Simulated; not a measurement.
**Run report: C, geometry relaxation (part 2 of 2)**

The same run, continued: C (Fmmm, 2 atoms in the cell); DFT LDA, scalar-relativistic, plane waves, PAW, no spin polarisation; cutoff 420 eV, 14×14×14 k-mesh, Gaussian smearing of 0.02 eV. The structure derives from an entry of the Crystallography Open Database.

Geometry of the input (Å; fractional positions):
```
0.0000  2.1270  3.3480
1.2280  0.0000  3.3480
1.2280  2.1270  0.0000
C  0.1667  0.8333  0.1667
C  0.8333  0.1667  0.8333
```

Log, continued:
```
relax step   6: F+E_penalty+E_count = -485.96405221 eV  Δ(F+E_penalty+E_count) = -1.395e-4 eV  max|allowed force component| = 4.711e-4 eV/Å  Δτ_max = 0.0000 Å  P = +0.028 GPa  Ω = 17.417 Å³  stress off target by 5.42e-2 GPa  SCF on the basis re-selected at this cell (its energy is not comparable with the rows above)  (8 SCF iters)
basis re-selected at this cell: Δ(F+E_penalty+E_count) = -1.395e-4 eV, ΔP = +0.007 GPa vs the last step (what re-selecting the basis moved, of the pressure what is left beyond the Pulay correction that the steps carried, after the strain that the cell walked since its last selection, with what the two solves' SCF thresholds leave and, on support functions, any second-order correction that the steps lacked; it is no measure of the basis error at this ecutwfc). This SCF's stress stands 5.42e-2 GPa from its target on what of the cell is left free (relax.cell.stress_tol is 5.00e-2 GPa) and its largest allowed force component is 4.71e-4 eV/Å (relax.f_tol is 5.00e-3 eV/Å): not within both, so this SCF does not close the relaxation
Crystal: 2 atoms, lattice volume = 17.438 Å³
iter 1 solved again at ethr=1.12e-7 eV; its pass at ethr=3.10e-3 eV (dr2=8.99e-6 eV) is discarded
SCF iter   1: F=—  HF=-485.963954 eV  |F-HF|=—  |Δ(HF+E_count)|=         —  Δρ=1.79e-4  dr2=7.48e-6  ethr=1.12e-7  ⟨swp⟩=2.2  Hψ=30594  notcnv=0
preconditioner: auto → none  [insulator: Δε(μ)=0.376 eV  Ē_g=18.388 eV  σ=0.020 eV  W_gap=1.00  n_scr=2 (ndim 8)  ℏωp=25.2 eV  f_vac=0.000  D(μ)=0.00/eV (n_scr^D=0)  ε∞_Penn≈2.9]
SCF iter   2: F=—  HF=-485.963951 eV  |F-HF|=—  |Δ(HF+E_count)|=   3.31e-6  Δρ=7.31e-5  dr2=1.23e-6  ethr=9.35e-8  ⟨swp⟩=2.0  Hψ=4736  notcnv=0
SCF iter   3: F=—  HF=-485.963951 eV  |F-HF|=—  |Δ(HF+E_count)|=   2.81e-7  Δρ=8.64e-6  dr2=5.68e-9  ethr=1.53e-8  ⟨swp⟩=2.7  Hψ=5102  notcnv=0
iter 4 did not close the SCF: its close was put off for the readings that it lacked (scf_convergence_deferred on its scf_iter line)
SCF iter   4: F=-485.963951 eV  HF=-485.963951 eV  |F-HF|=1.76e-12  |Δ(HF+E_count)|=  4.29e-10  Δρ=2.17e-7  dr2=5.06e-12  ethr=7.10e-11  ⟨swp⟩=1.9  Hψ=4039  notcnv=0
iter 5 did not close the SCF: its close was put off for the readings that it lacked (scf_convergence_deferred on its scf_iter line)
SCF iter   5: F=-485.963951 eV  HF=-485.963951 eV  |F-HF|=5.68e-14  |Δ(HF+E_count)|=  1.99e-12  Δρ=5.49e-8  dr2=1.93e-13  ethr=1.00e-12  ⟨swp⟩=1.8  Hψ=4006  notcnv=0
iter 6 did not close the SCF: its close was put off for the readings that it lacked (scf_convergence_deferred on its scf_iter line)
SCF iter   6: F=-485.963951 eV  HF=-485.963951 eV  |F-HF|=3.41e-13  |Δ(HF+E_count)|=  5.68e-14  Δρ=1.18e-8  dr2=1.55e-14  ethr=1.00e-12  ⟨swp⟩=1.0  Hψ=3424  notcnv=0
iter 7 did not close the SCF: its close was put off for the readings that it lacked (scf_convergence_deferred on its scf_iter line)
SCF iter   7: F=-485.963951 eV  HF=-485.963951 eV  |F-HF|=0.00e0  |Δ(HF+E_count)|=  1.14e-13  Δρ=4.23e-9  dr2=2.21e-15  ethr=1.00e-12  ⟨swp⟩=1.0  Hψ=3424  notcnv=0
SCF iter   8: F=-485.963951 eV  HF=-485.963951 eV  |F-HF|=3.98e-13  |Δ(HF+E_count)|=  5.68e-14  Δρ=3.16e-10  dr2=7.93e-18  ethr=1.00e-12  ⟨swp⟩=2.8  Hψ=10893  notcnv=0
SCF 7 converged in 8 iterations: F = -485.963951 eV  dr2 = 7.93e-18
relax step   7: F+E_penalty+E_count = -485.96395124 eV  Δ(F+E_penalty+E_count) = +1.010e-4 eV  max|allowed force component| = 5.631e-5 eV/Å  Δτ_max = 0.0000 Å  P = +0.005 GPa  Ω = 17.438 Å³  energy of the carried Pulay correction = -1.051e-4 eV  (8 SCF iters, accepted)
iter 1 solved again at ethr=1.77e-7 eV; its pass at ethr=3.10e-3 eV (dr2=1.41e-5 eV) is discarded
SCF iter   1: F=—  HF=-485.964057 eV  |F-HF|=—  |Δ(HF+E_count)|=         —  Δρ=1.08e-5  dr2=4.13e-9  ethr=1.77e-7  ⟨swp⟩=2.4  Hψ=31701  notcnv=0
eigensolver tolerance schedule: the retry pair's looser diagonalisation over-reported the residual by 3416.42 of it (diagonalisation noise at 0.24 of the residual, at the tolerance the schedule requests for it); recorded, not acted on — ethr = c·dr2/N_el stays at c = 1.0e-1
preconditioner: auto → none  [insulator: Δε(μ)=0.376 eV  Ē_g=18.389 eV  σ=0.020 eV  W_gap=1.00  n_scr=2 (ndim 8)  ℏωp=25.2 eV  f_vac=0.000  D(μ)=0.00/eV (n_scr^D=0)  ε∞_Penn≈2.9]
SCF iter   2: F=—  HF=-485.964058 eV  |F-HF|=—  |Δ(HF+E_count)|=   7.69e-7  Δρ=5.17e-6  dr2=6.01e-10  ethr=5.17e-11  ⟨swp⟩=3.0  Hψ=5972  notcnv=0
SCF iter   3: F=—  HF=-485.964058 eV  |F-HF|=—  |Δ(HF+E_count)|=  7.30e-10  Δρ=1.95e-6  dr2=8.08e-11  ethr=7.51e-12  ⟨swp⟩=1.0  Hψ=3450  notcnv=0
iter 4 did not close the SCF: its close was put off for the readings that it lacked (scf_convergence_deferred on its scf_iter line)
SCF iter   4: F=-485.964058 eV  HF=-485.964058 eV  |F-HF|=5.68e-14  |Δ(HF+E_count)|=  1.27e-10  Δρ=4.10e-8  dr2=3.19e-13  ethr=1.01e-12  ⟨swp⟩=2.0  Hψ=4400  notcnv=0
iter 5 did not close the SCF: its close was put off for the readings that it lacked (scf_convergence_deferred on its scf_iter line)
SCF iter   5: F=-485.964058 eV  HF=-485.964058 eV  |F-HF|=0.00e0  |Δ(HF+E_count)|=    0.00e0  Δρ=7.70e-9  dr2=1.27e-14  ethr=1.00e-12  ⟨swp⟩=1.0  Hψ=3424  notcnv=0
iter 6 did not close the SCF: its close was put off for the readings that it lacked (scf_convergence_deferred on its scf_iter line)
SCF iter   6: F=-485.964058 eV  HF=-485.964058 eV  |F-HF|=1.14e-13  |Δ(HF+E_count)|=  1.14e-13  Δρ=2.48e-9  dr2=1.50e-15  ethr=1.00e-12  ⟨swp⟩=1.0  Hψ=3424  notcnv=0
iter 7 did not close the SCF: its close was put off for the readings that it lacked (scf_convergence_deferred on its scf_iter line)
SCF iter   7: F=-485.964058 eV  HF=-485.964058 eV  |F-HF|=1.14e-13  |Δ(HF+E_count)|=  1.14e-13  Δρ=2.11e-10  dr2=1.01e-17  ethr=1.00e-12  ⟨swp⟩=1.0  Hψ=3424  notcnv=0
SCF iter   8: F=-485.964058 eV  HF=-485.964058 eV  |F-HF|=1.71e-13  |Δ(HF+E_count)|=  1.14e-13  Δρ=1.04e-10  dr2=1.30e-18  ethr=1.00e-12  ⟨swp⟩=2.0  Hψ=9630  notcnv=0
SCF 8 converged in 8 iterations: F = -485.964058 eV  dr2 = 1.30e-18
relax step   8: F+E_penalty+E_count = -485.96405771 eV  Δ(F+E_penalty+E_count) = -1.065e-4 eV  max|allowed force component| = 5.149e-5 eV/Å  Δτ_max = 0.0000 Å  P = +0.007 GPa  Ω = 17.438 Å³  stress off target by 1.90e-2 GPa  SCF on the basis re-selected at this cell (its energy is not comparable with the rows above)  (8 SCF iters)
```

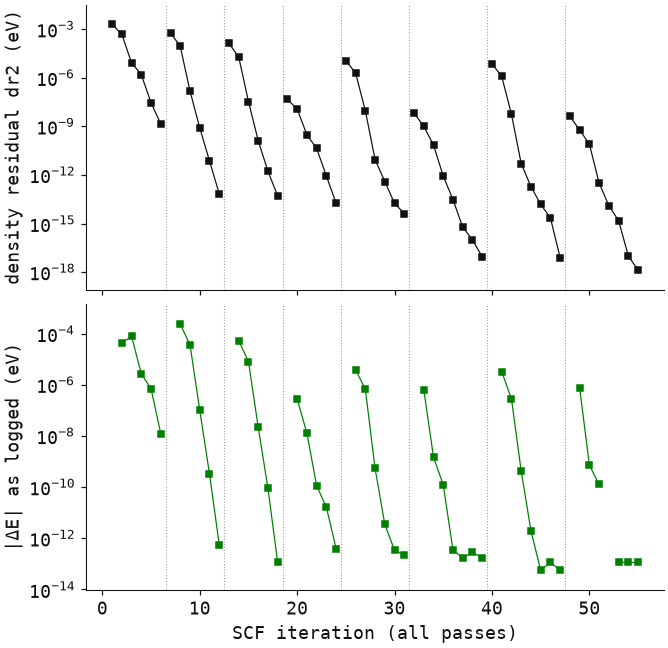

Figure 1. Convergence of the self-consistent field: density residual dr2 and size of the energy change against the SCF iteration. The dotted lines part the SCF passes of the relaxation: geometry steps, rejected trials and re-solves on a re-selected basis. The 8 passes take 6 to 8 iterations each, 55 in all.

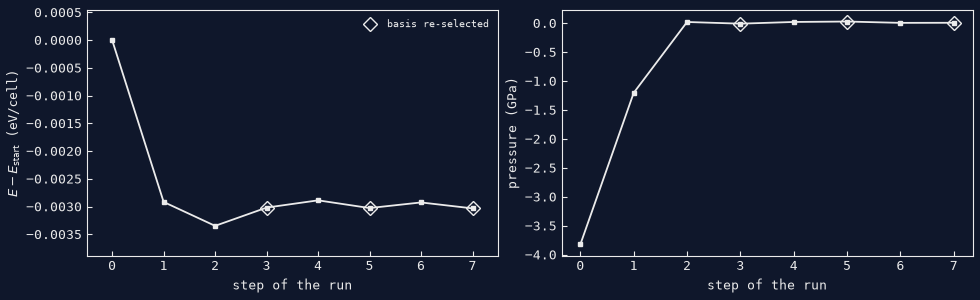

Figure 2. Progress of the relaxation, step by step (the first geometry is step 0 here and step 1 in the log).

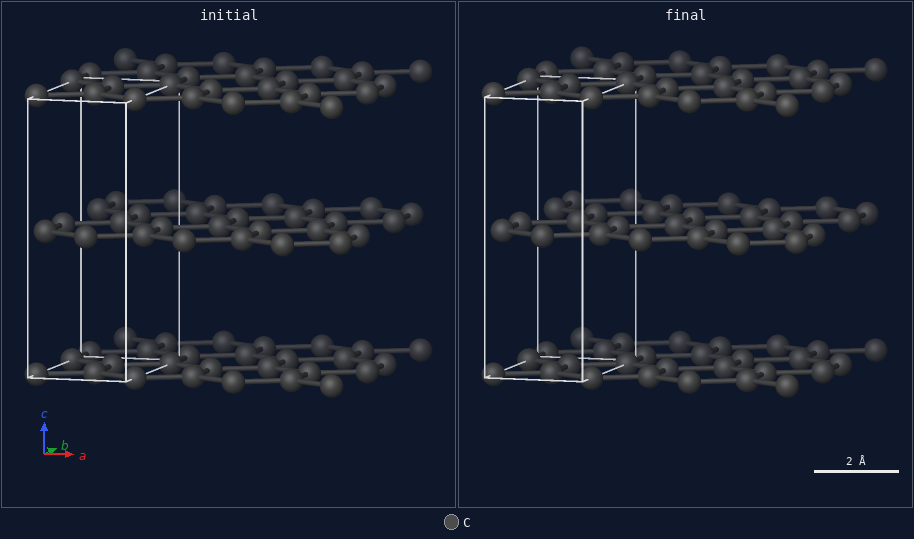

Figure 3. Before (left) and after (right) the relaxation, at one scale (ball-and-stick view of the cell 4 times as large as that of the calculation, set on its symmetry axes, repeated 3 × 2 × 1, seen slightly off an axis). Over 4 geometry steps the energy falls by 2.9 meV per cell of the calculation. Largest force component: 0.035 eV/Å at the start, under 0.0001 eV/Å at the end. Pressure: −3.82 GPa at the start and 0.01 GPa at the end. The basis was re-selected twice at an unchanged geometry, which shifts the energy a little without any move. No atom moves by more than 0.005 Å relative to the cell. Cell: a 2.456 → 2.445 Å (−0.5 %), b 4.254 → 4.234 Å (−0.5 %), c 6.696 → 6.737 Å (+0.6 %). Volume −0.3 %. Distances before and after: C1–C2 1.418 → 1.411 Å. The space group stays Fmmm (No. 69). The energy change given includes the shifts at the re-selections in mid-walk, which come without any move. A last SCF at the same geometry on a re-selected plane-wave basis shifts the energy by −0.1 meV per cell of the calculation. (Atoms are counted from 1 in the order of the input.)

```
basis re-selected at this cell: Δ(F+E_penalty+E_count) = -1.065e-4 eV, ΔP = +0.002 GPa vs the last step (what re-selecting the basis moved, of the pressure what is left beyond the Pulay correction that the steps carried, after the strain that the cell walked since its last selection, with what the two solves' SCF thresholds leave and, on support functions, any second-order correction that the steps lacked; it is no measure of the basis error at this ecutwfc). This SCF's stress stands 1.90e-2 GPa from its target on what of the cell is left free (relax.cell.stress_tol is 5.00e-2 GPa) and its largest allowed force component is 5.15e-5 eV/Å (relax.f_tol is 5.00e-3 eV/Å): within both
SCF converged after 8 iterations
Free energy (F): -485.964058 eV
Harris-Foulkes:  -485.964058 eV  (|F-HF|=1.71e-13)
Internal energy: -485.964058 eV  (E = F + TS)
E sigma→0 (E₀):  -485.964058 eV
Fermi energy:    7.114326 eV
--- Per-component energies (eV) ---
  E_band       = -18.384480
  E_kinetic    = 183.073569
  E_local      = -312.781066  (includes V_loc(G=0)·N_el)
  E_nonlocal   = 57.150051
  E_hartree    = 94.116846
  E_xc         = -95.346373
  E_vxc        = -118.554906  (∫ρ·V_xc dr)
  E_paw        = -183.927412  (= ΣΔE_a)
  E_vpaw       = -15.505839  (= ΣTr[D̂ρ^β])
  E_aug_tail   = 0.000020  (compensation charges beyond the density's cutoff)
  E_ewald      = -228.375356
  E_core_change = 0.125665  (= ΣΔE_core)
  E_smearing   = -0.000000  (= −TS)
  E_closure    = 0.000000  (closes the sum)
  Σ components = -485.964058   (vs F -485.964058, Δ=0.00e0)
--- Forces (eV/Å), atoms counted from 1 ---
  atom   1  C      0.00000000    -0.00005149     0.00000000
  atom   2  C     -0.00000000     0.00005149    -0.00000000
  max |Σ_I F_I| component: 0.00e0 eV/Å
--- Stress (GPa, compression-positive) ---
        0.000257      -0.000000      -0.000000
       -0.000000       0.001030      -0.000000
       -0.000000      -0.000000       0.018956
  P = ⅓ Tr σ = 0.0067 GPa (0.067 kbar)
--- Band table (eV; the first three rows and the last of 428) ---
  k-point 0: bands = ["-12.7916", "0.0997", "3.8531", "3.8585", "10.6019", "15.2904", "15.3799", "18.4109"]
  k-point 1: bands = ["-12.6653", "0.2102", "3.3841", "3.5941", "10.8141", "15.4152", "15.8421", "17.9608"]
  k-point 2: bands = ["-12.2878", "0.5431", "2.1367", "2.9487", "11.4449", "15.4533", "16.7237", "17.2690"]
  k-point 427: bands = ["-12.4837", "-1.8991", "3.8246", "3.8650", "15.2821", "15.3262", "16.7798", "18.5454"]
--- Relaxed structure (5 steps of the walk, 5 accepted, 3 SCFs on fresh bases) ---
  F+E_penalty+E_count = -485.96405771 eV   max|allowed force component| = 5.149e-5 eV/Å   (the final SCF, on the basis selected at the relaxed cell)
  cell:  # Å, volume = 17.4377 Å³
    - [0.0, 2.1171581298593165, 3.368739428630302]
    - [1.2224696867227407, 0.0, 3.368739428630302]
    - [1.2224696867227407, 2.1171581298593165, 0.0]
  atoms:
    - { symbol: C, position: [0.1667410834498828, 0.8332589165501174, 0.1667410834498826] }
    - { symbol: C, position: [0.8332589165501171, 0.16674108344988314, 0.8332589165501169] }
```

Trajectory as extended XYZ (Å, eV, eV/Å), 8 frames, from step=1 to step=8:
```
2
Lattice="0.0000 2.1270 3.3480 1.2280 0.0000 3.3480 1.2280 2.1270 0.0000" Properties=species:S:1:pos:R:3:forces:R:3 step=1 energy=-485.96103 pressure_GPa=-3.82
C     1.2280    0.7090    3.3480    0.0000   0.0349   0.0000
C     1.2280    3.5450    3.3480    0.0000  -0.0349   0.0000
2
Lattice="0.0000 2.1202 3.3558 1.2243 0.0000 3.3558 1.2243 2.1202 0.0000" Properties=species:S:1:pos:R:3:forces:R:3 step=2 energy=-485.96394 pressure_GPa=-1.20
C     1.2243    0.7069    3.3558    0.0000   0.0173   0.0000
C     1.2243    3.5336    3.3558    0.0000  -0.0173   0.0000
2
Lattice="0.0000 2.1173 3.3589 1.2225 0.0000 3.3589 1.2225 2.1173 0.0000" Properties=species:S:1:pos:R:3:forces:R:3 step=3 energy=-485.96437 pressure_GPa=0.02
C     1.2225    0.7060    3.3589    0.0000   0.0031   0.0000
C     1.2225    3.5285    3.3589    0.0000  -0.0031   0.0000
2
Lattice="0.0000 2.1173 3.3589 1.2225 0.0000 3.3589 1.2225 2.1173 0.0000" Properties=species:S:1:pos:R:3:forces:R:3 step=4 energy=-485.96404 pressure_GPa=-0.01
C     1.2225    0.7060    3.3589    0.0000   0.0031   0.0000
C     1.2225    3.5285    3.3589    0.0000  -0.0031   0.0000
2
Lattice="0.0000 2.1171 3.3648 1.2225 0.0000 3.3648 1.2225 2.1171 0.0000" Properties=species:S:1:pos:R:3:forces:R:3 step=5 energy=-485.96391 pressure_GPa=0.02
C     1.2225    0.7060    3.3648    0.0000   0.0004   0.0000
C     1.2225    3.5282    3.3648    0.0000  -0.0004   0.0000
2
Lattice="0.0000 2.1171 3.3648 1.2225 0.0000 3.3648 1.2225 2.1171 0.0000" Properties=species:S:1:pos:R:3:forces:R:3 step=6 energy=-485.96405 pressure_GPa=0.03
C     1.2225    0.7060    3.3648    0.0000   0.0005   0.0000
C     1.2225    3.5282    3.3648    0.0000  -0.0005   0.0000
2
Lattice="0.0000 2.1172 3.3687 1.2225 0.0000 3.3687 1.2225 2.1172 0.0000" Properties=species:S:1:pos:R:3:forces:R:3 step=7 energy=-485.96395 pressure_GPa=0.01
C     1.2225    0.7060    3.3687    0.0000  -0.0001   0.0000
C     1.2225    3.5283    3.3687    0.0000   0.0001   0.0000
2
Lattice="0.0000 2.1172 3.3687 1.2225 0.0000 3.3687 1.2225 2.1172 0.0000" Properties=species:S:1:pos:R:3:forces:R:3 step=8 energy=-485.96406 pressure_GPa=0.01
C     1.2225    0.7060    3.3687    0.0000  -0.0001   0.0000
C     1.2225    3.5283    3.3687    0.0000   0.0001   0.0000
```

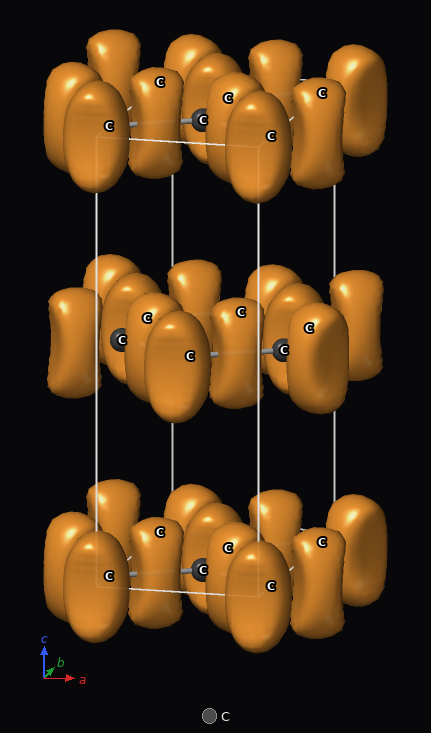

Figure 4. Isosurface of the ELF at 0.7 (orange), seen slightly off an axis. Core shells and regions of very low density are left out. Sticks mark near contacts. The outline is the cell set on symmetry axes. The ELF exceeds this value in twelve regions between bonded C–C atoms (shared pairs), counted in one cell of 8 atoms.  Values along some short contacts: The fields are those of the smooth PAW valence density.

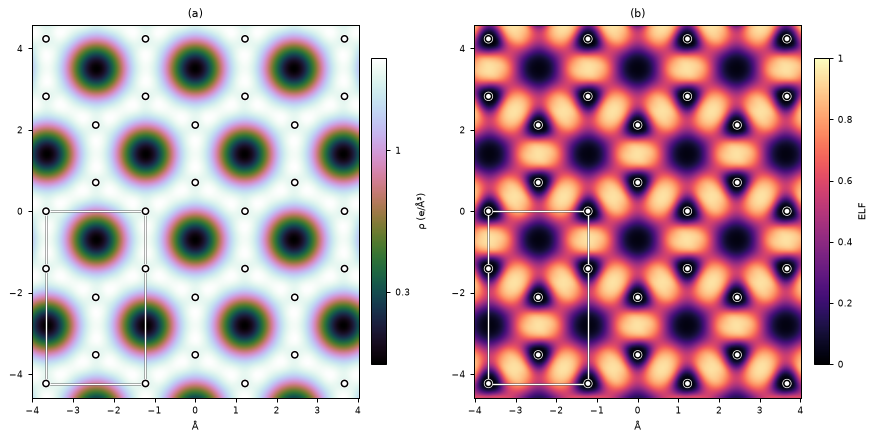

Figure 5. (a) valence pseudo-density; (b) electron localisation function on the (001) plane of the conventional cell. Circles mark the nuclei in the plane (C). The section cuts through C sites. Away from the nuclei the density in this plane falls to 0.16 e/Å³ at its lowest.

Cost: a run of the LDA cell relaxation behind this (2 atoms in its input) needed 38 s on one thread of Intel Xeon Platinum 8488C (Sapphire Rapids), with a peak memory of 0.4 GiB. Command: `dft run input.yaml --threads 1 --pin off --max-ram 3072MiB --backend cpu --events-out ev --progress --plain --runs-dir out`. The host was shared with other jobs. The program was a development build.
